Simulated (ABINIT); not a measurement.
# Te (R-3m) in ABINIT: a series of runs, part 2 of 2

ABINIT 10.8.3 (patched build). The steps go on from the part before.

## 3. Single point, LDA (cell relaxed)

The input, run.abi:

```
# Pseudopotentials
pp_dirpath "./"
pseudos "Te.upf"

# Structure
acell 3*1.0 Angstrom
rprim
     2.2706981000     1.3109881600     1.7087595100
    -2.2706981000     1.3109881600     1.7087595100
     0.0000000000    -2.6219763200     1.7087595100
ntypat 1
znucl 52
natom 1
typat 1
xred
     0.5000000000     0.5000000000     0.5000000000
chkprim 0
chksymtnons 0
tolsym 1.0e-6

# Plane-wave basis
ecut 40.0

# k points
kptopt 1
ngkpt 7 7 7
nshiftk 1
shiftk 0.0 0.0 0.0

# Exchange and correlation
ixc 7

# Bands and occupations
nband 12
occopt 3
tsmear 0.05 eV

# SCF cycle
nstep 100
tolvrs 1.0e-10

# Output
iomode 3
prtwf 0
prtden 0
prteig 0
prtebands 0
enunit 2
```

Potentials or basis: PseudoDojo NC SR LDA v0.4.1 standard.

Command:

```
$ abinit run.abi > log 2>&1
```

run.abo:

```text
.Version 10.8.3 of ABINIT
 Symmetries : space group R-3 m (#166); Bravais hR (rhombohedral)
================================================================================
 Values of the parameters that define the memory need of the present run
     intxc =       0    ionmov =       0      iscf =       7    lmnmax =       6
     lnmax =       6     mgfft =      36  mpssoang =       3    mqgrid =    3001
     natom =       1  nloc_mem =       1    nspden =       1   nspinor =       1
    nsppol =       1      nsym =      12    n1xccc =    2501    ntypat =       1
    occopt =       3   xclevel =       1
       mpw =        2510          nfft =       46656          nkpt =          44
================================================================================
================================================================================

--------------------------------------------------------------------------------
------------- Echo of variables that govern the present computation ------------
--------------------------------------------------------------------------------
 -outvars: echo values of preprocessed input variables --------
            acell      1.8897261259E+00  1.8897261259E+00  1.8897261259E+00 Bohr
              amu      1.27600000E+02
          chkprim           0
      chksymtnons           0
             ecut      4.00000000E+01 Hartree
           enunit           2
              ixc           7
         kptrlatt        7    0    0      0    7    0      0    0    7
          kptrlen      4.13990789E+01
            natom           1
            nband          12
            ngfft          36      36      36
             nkpt          44
            nstep         100
             nsym          12
           ntypat           1
           occopt           3
           prtden           0
        prtebands           0
           prteig           0
            prtwf           0
            rprim      2.2706981000E+00  1.3109881600E+00  1.7087595100E+00
                      -2.2706981000E+00  1.3109881600E+00  1.7087595100E+00
                       0.0000000000E+00 -2.6219763200E+00  1.7087595100E+00
          spgroup         166
           tolsym      1.00000000E-06
           tolvrs      1.00000000E-10
[... 106 lines left out ...]
       0.500000000000      0.500000000000      0.500000000000
 rms dE/dt=  0.0000E+00; max dE/dt=  0.0000E+00; dE/dt below (all hartree)
    1       0.000000000000      0.000000000000      0.000000000000

 cartesian coordinates (angstrom) at end:
    1      0.00000000000000     0.00000000000000     2.56313926500000

 cartesian forces (hartree/bohr) at end:
    1     -0.00000000000000    -0.00000000000000    -0.00000000000000
 frms,max,avg= 0.0000000E+00 0.0000000E+00   0.000E+00  0.000E+00  0.000E+00 h/b

 cartesian forces (eV/Angstrom) at end:
    1     -0.00000000000000    -0.00000000000000    -0.00000000000000
 frms,max,avg= 0.0000000E+00 0.0000000E+00   0.000E+00  0.000E+00  0.000E+00 e/A
 length scales=  1.889726125908  1.889726125908  1.889726125908 bohr
              =  1.000000000000  1.000000000000  1.000000000000 angstroms
 Fermi (or HOMO) energy (hartree) =   0.21295   Average Vxc (hartree)=  -0.38773
 Eigenvalues (hartree) for nkpt=  44  k points:
 kpt#   1, nband= 12, wtk=  0.00292, kpt=  0.0000  0.0000  0.0000 (reduced coord)
  -1.16396   -1.16396   -1.16120   -1.16120   -1.16067   -0.31185    0.24790    0.26132
   0.26132    0.43818    0.43818    0.45312
      occupation numbers for kpt#   1
   2.00000    2.00000    2.00000    2.00000    2.00000    2.00000    0.00000    0.00000
   0.00000    0.00000    0.00000    0.00000
 prteigrs : prtvol=0 or 1, do not print more k-points.

 Fermi (or HOMO) energy (eV) =   5.79478   Average Vxc (eV)= -10.55055
 Eigenvalues (   eV  ) for nkpt=  44  k points:
 kpt#   1, nband= 12, wtk=  0.00292, kpt=  0.0000  0.0000  0.0000 (reduced coord)
 -31.67302  -31.67302  -31.59792  -31.59792  -31.58355   -8.48577    6.74582    7.11075
   7.11075   11.92342   11.92342   12.33015
 prteigrs : prtvol=0 or 1, do not print more k-points.

--- !EnergyTerms
iteration_state     : {dtset: 1, }
comment             : Components of total free energy in Hartree
kinetic             :  5.68234941715967E+01
hartree             :  2.50027752945968E+01
xc                  : -2.42652210447861E+01
Ewald energy        : -6.15283032592867E+01
psp_core            :  2.80868954152054E+00
local_psp           : -7.45719549419710E+01
non_local_psp       : -2.88993979742531E+01
internal            : -1.04629918212583E+02
'-kT*entropy'       : -1.80540225591931E-04
total_energy        : -1.04630098752808E+02
total_energy_eV     : -2.84713003011781E+03
band_energy         : -1.16716893554954E+01
...

 Cartesian components of stress tensor (hartree/bohr^3)
  sigma(1 1)=  8.00938130E-07  sigma(3 2)=  0.00000000E+00
  sigma(2 2)=  8.00923220E-07  sigma(3 1)=  0.00000000E+00
  sigma(3 3)=  8.08331483E-07  sigma(2 1)=  0.00000000E+00

-Cartesian components of stress tensor (GPa)         [Pressure= -2.3637E-02 GPa]
- sigma(1 1)=  2.35644133E-02  sigma(3 2)=  0.00000000E+00
- sigma(2 2)=  2.35639747E-02  sigma(3 1)=  0.00000000E+00
- sigma(3 3)=  2.37819333E-02  sigma(2 1)=  0.00000000E+00

== END DATASET(S) ==============================================================
================================================================================

 -outvars: echo values of variables after computation  --------
            acell      1.8897261259E+00  1.8897261259E+00  1.8897261259E+00 Bohr
           etotal     -1.0463009875E+02
            fcart     -0.0000000000E+00 -0.0000000000E+00 -0.0000000000E+00
            rprim      2.2706981000E+00  1.3109881600E+00  1.7087595100E+00
                      -2.2706981000E+00  1.3109881600E+00  1.7087595100E+00
                       0.0000000000E+00 -2.6219763200E+00  1.7087595100E+00
           strten      8.0093812968E-07  8.0092322003E-07  8.0833148292E-07
                       0.0000000000E+00  0.0000000000E+00  0.0000000000E+00
           xangst      0.0000000000E+00  0.0000000000E+00  2.5631392650E+00
             xred      5.0000000000E-01  5.0000000000E-01  5.0000000000E-01
 Calculation completed.
```

It took 19 s on 1 thread of Intel Xeon 6975P-C (Granite Rapids), shared host; peak memory 0.08 GiB.

Results:

```
Free energy                                           : -2847.1300 eV
Pressure                                              : 0.0 GPa
Band gap on the k mesh                                : none (metal or under the smearing width)
Valence electrons inside the program's atomic spheres : Te 11.92 (radii [1.0584] Å)
```

Spin-orbit coupling is left out, which matters for the levels of Te.

## 4. Single point, PBEsol

The input, run.abi:

```
# Pseudopotentials
pp_dirpath "./"
pseudos "Te.upf"

# Structure
acell 3.1541904739 3.1541904739 3.1541904739 Angstrom
rprim
     0.7310605881     0.4220780273     0.5360975242
    -0.7310605881     0.4220780273     0.5360975242
     0.0000000000    -0.8441560546     0.5360975242
ntypat 1
znucl 52
natom 1
typat 1
xred
     0.5000000000     0.5000000000     0.5000000000

# Plane-wave basis
ecut 34.0

# k points
kptopt 1
ngkpt 7 7 7
nshiftk 1
shiftk 0.0 0.0 0.0

# Exchange and correlation
ixc -116133

# Bands and occupations
nband 12
occopt 3
tsmear 0.05 eV

# SCF cycle
nstep 100
tolvrs 1.0e-10

# Output
iomode 3
prtwf 0
prteig 0
prtebands 0
enunit 2
prtden 1
prtvha 1
prtvclmb 1
prtpot 1
prtelf 1
```

Potentials or basis: PseudoDojo NC SR PBEsol v0.4.1 standard.

Command:

```
$ abinit run.abi > log 2>&1
```

run.abo:

```text
.Version 10.8.3 of ABINIT
 Symmetries : space group R-3 m (#166); Bravais hR (rhombohedral)
================================================================================
 Values of the parameters that define the memory need of the present run
     intxc =       0    ionmov =       0      iscf =       7    lmnmax =       6
     lnmax =       6     mgfft =      32  mpssoang =       3    mqgrid =    3001
     natom =       1  nloc_mem =       1    nspden =       1   nspinor =       1
    nsppol =       1      nsym =      12    n1xccc =    2501    ntypat =       1
    occopt =       3   xclevel =       2
       mpw =        2027          nfft =       32768          nkpt =          44
================================================================================
================================================================================

--------------------------------------------------------------------------------
------------- Echo of variables that govern the present computation ------------
--------------------------------------------------------------------------------
 -outvars: echo values of preprocessed input variables --------
            acell      5.9605561446E+00  5.9605561446E+00  5.9605561446E+00 Bohr
              amu      1.27600000E+02
             ecut      3.40000000E+01 Hartree
           enunit           2
              ixc     -116133
         kptrlatt        7    0    0      0    7    0      0    0    7
[... 164 lines left out ...]
 kpt#   1, nband= 12, wtk=  0.00292, kpt=  0.0000  0.0000  0.0000 (reduced coord)
 -31.87684  -31.87684  -31.81083  -31.81083  -31.79330   -8.45689    6.51410    6.99053
   6.99053   11.71462   11.71462   12.08857
 prteigrs : prtvol=0 or 1, do not print more k-points.

--- !EnergyTerms
iteration_state     : {dtset: 1, }
comment             : Components of total free energy in Hartree
kinetic             :  5.69237392983205E+01
hartree             :  2.51996431477988E+01
xc                  : -2.43776649706817E+01
Ewald energy        : -6.11361363592145E+01
psp_core            :  2.80338274412491E+00
local_psp           : -7.44430554680238E+01
non_local_psp       : -2.96467348326854E+01
internal            : -1.04676826440361E+02
'-kT*entropy'       : -2.10085282326829E-04
total_energy        : -1.04677036525643E+02
total_energy_eV     : -2.84840727198394E+03
band_energy         : -1.17667055272328E+01
...

 Cartesian components of stress tensor (hartree/bohr^3)
  sigma(1 1)=  3.99312382E-05  sigma(3 2)=  0.00000000E+00
  sigma(2 2)=  3.99312403E-05  sigma(3 1)=  0.00000000E+00
  sigma(3 3)=  1.82195537E-05  sigma(2 1)=  0.00000000E+00

-Cartesian components of stress tensor (GPa)         [Pressure= -9.6189E-01 GPa]
- sigma(1 1)=  1.17481759E+00  sigma(3 2)=  0.00000000E+00
- sigma(2 2)=  1.17481765E+00  sigma(3 1)=  0.00000000E+00
- sigma(3 3)=  5.36037777E-01  sigma(2 1)=  0.00000000E+00

== END DATASET(S) ==============================================================
================================================================================

 -outvars: echo values of variables after computation  --------
            acell      5.9605561446E+00  5.9605561446E+00  5.9605561446E+00 Bohr
           etotal     -1.0467703653E+02
            fcart     -0.0000000000E+00 -0.0000000000E+00 -0.0000000000E+00
            rprim      7.3106058810E-01  4.2207802730E-01  5.3609752420E-01
                      -7.3106058810E-01  4.2207802730E-01  5.3609752420E-01
                       0.0000000000E+00 -8.4415605460E-01  5.3609752420E-01
           strten      3.9931238209E-05  3.9931240330E-05  1.8219553717E-05
                       0.0000000000E+00  0.0000000000E+00  0.0000000000E+00
           xangst      1.0699848460E-16 -8.7196288992E-17  2.5364305559E+00
             xred      5.0000000000E-01  5.0000000000E-01  5.0000000000E-01
 Calculation completed.
```

Wall time 24 s (1 thread of Intel Xeon Platinum 8259CL at 2.50GHz (Skylake/Cascade Lake), shared host); peak memory 0.07 GiB.

Results:

| Quantity | Value |
| --- | --- |
| Free energy | -2848.4073 eV |
| Pressure | -1.0 GPa |
| Band gap on the k mesh | none (metal or under the smearing width) |
| Valence electrons inside the program's atomic spheres | Te 11.92 (radii [1.0584] Å) |

Levels at points of the mesh, in eV from the Fermi level:
| k point | band 6 | band 7 | band 8 | band 9 | band 10 | band 11 |
| --- | --- | --- | --- | --- | --- | --- |
| (0.00, 0.00, 0.00) | -14.13 | 0.84 | 1.32 | 1.32 | 6.04 | 6.04 |

Axes a, b and c in the maps are those of the conventional cell.

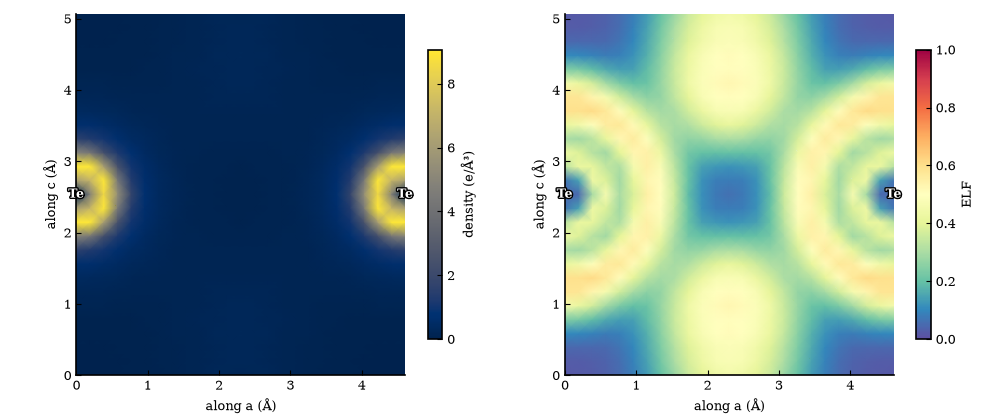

Density (left) and ELF (right) in the ac plane at y = 0.000 (fractional), which holds Te. Only atoms in the plane are labelled. Both are smooth pseudo-fields of the valence electrons: close to the nuclei they are not physical.

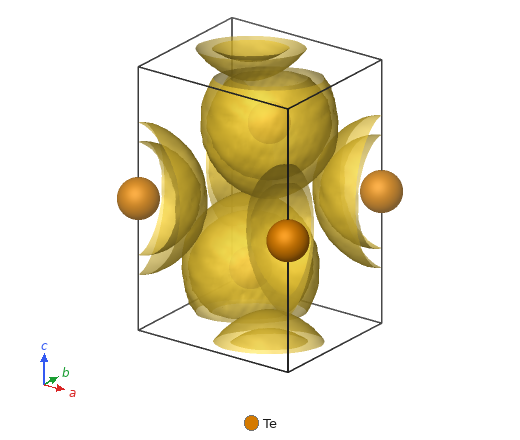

Surface of ELF = 0.53, just under the lower of the main maxima, in one cell; it is cut at the cell's faces.

ELF peaks at 0.62 beside Te, off the lines to its neighbours, 1.2 Å from Te; 0.59 on the Te–Te line, 1.2 Å from Te; 0.47 in the shell around Te, 0.5 Å from Te.

Caveat: the cutoff is short for stress, so the pressure is rough. The run has no spin-orbit coupling, so splittings on Te are missing.

## 5. Relaxation of cell and atoms, PBEsol

Changes to run.abi since step 4:

```diff
@@ -14,7 +14,11 @@
 typat 1
+chkprim 0
+chksymtnons 0
+tolsym 1.0e-6
 xred
-     0.5000000000     0.5000000000     0.5000000000
+            1/2            1/2            1/2
 
 # Plane-wave basis
-ecut 34.0
+ecut 40.0
+ecutsm 0.5
 
@@ -35,4 +39,4 @@
 # SCF cycle
-nstep 100
-tolvrs 1.0e-10
+nstep 80
+tolvrs 1.0e-12
 
@@ -40,10 +44,12 @@
 iomode 3
-prtwf 0
 prteig 0
 prtebands 0
-enunit 2
-prtden 1
-prtvha 1
-prtvclmb 1
-prtpot 1
-prtelf 1
+prtwf 0
+prtden 0
+
+# Relaxation
+ionmov 2
+optcell 2
+ntime 50
+tolmxf 2.0e-5
+dilatmx 1.08
```

Command:

```
$ abinit run.abi > log 2>&1
```

Run time: 5.3 min. Hardware: 1 thread of Intel Xeon Platinum 8259CL at 2.50GHz (Skylake/Cascade Lake), shared host; peak memory 0.1 GiB.

It converged, with:

- Free energy: -2848.4137 eV
- Relaxed volume: 31.06 Å³/atom
- Relaxed cell: a = 3.148 Å, b = 3.148 Å, c = 3.148 Å, α = 93.03°, β = 93.03°, γ = 93.03°
- Space group after relaxing (to 0.05 Å): R-3m (No. 166)
- Energy gained by relaxing: 1.3 meV/atom
- Ionic steps: 7
- Pressure after relaxing: 0.0 GPa
- Band gap on the k mesh: none (metal or under the smearing width)

The path:
| step | energy change (eV) | largest force (eV/Å) | pressure (GPa) | volume (Å³) |
| --- | --- | --- | --- | --- |
| 1 | 0.0000 | 0.0000 | -0.32 | 31.15 |
| 2 | -0.0001 | 0.0000 | -0.26 | 31.12 |
| 3 | -0.0006 | 0.0000 | 0.22 | 30.88 |
| 4 | -0.0006 | 0.0000 | 0.23 | 30.88 |
| 5 | -0.0012 | 0.0000 | 0.12 | 31.01 |
| 6 | -0.0013 | 0.0000 | 0.03 | 31.05 |
| 7 | -0.0013 | 0.0000 | 0.00 | 31.06 |

Final structure:
```cif
data_structure
_symmetry_space_group_name_H-M 'P 1'
_symmetry_Int_Tables_number 1
_cell_length_a 3.1480
_cell_length_b 3.1480
_cell_length_c 3.1480
_cell_angle_alpha 93.035
_cell_angle_beta 93.035
_cell_angle_gamma 93.035
_cell_volume 31.06
loop_
_atom_site_label
_atom_site_type_symbol
_atom_site_fract_x
_atom_site_fract_y
_atom_site_fract_z
_atom_site_occupancy
Te1 Te 0.50000 0.50000 0.50000 1
```

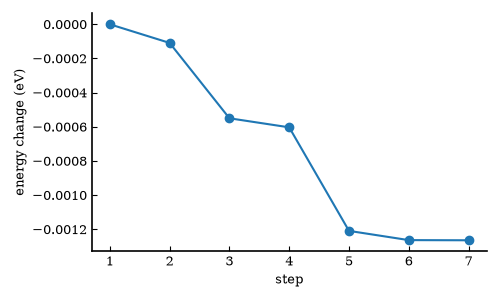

Energy along the run.

## 6. Summary

```tsv
task	level	potentials or basis	cell	cutoff (eV)	cell freedom (optcell)	optimiser (ionmov)	cutoff smearing ecutsm (Ha)	force stop (Ha/bohr)	gap on the mesh (eV)	pressure (GPa)	relaxed volume (Å³/atom)
relaxation of cell and atoms	LDA	PseudoDojo NC SR LDA v0.4.1 standard	relaxed	1088	2	2	0.5	2e-05	none	0.0	30.52
single point	LDA	PseudoDojo NC SR LDA v0.4.1 standard	cell relaxed	1088	-	-	-	-	none	0.0	-
single point	PBEsol	PseudoDojo NC SR PBEsol v0.4.1 standard	as given	925	-	-	-	-	none	-1.0	-
relaxation of cell and atoms	PBEsol	PseudoDojo NC SR PBEsol v0.4.1 standard	relaxed	1088	2	2	0.5	2e-05	none	0.0	31.06
```

Alike in all rows: no spin polarisation; k mesh 7 × 7 × 7; smearing fermi-dirac 0.05 eV.

Caveats: the cutoff is short for stress, so the pressure is rough (some runs).

Total energies depend on the potentials used, so only differences within one code and one set of settings carry meaning.
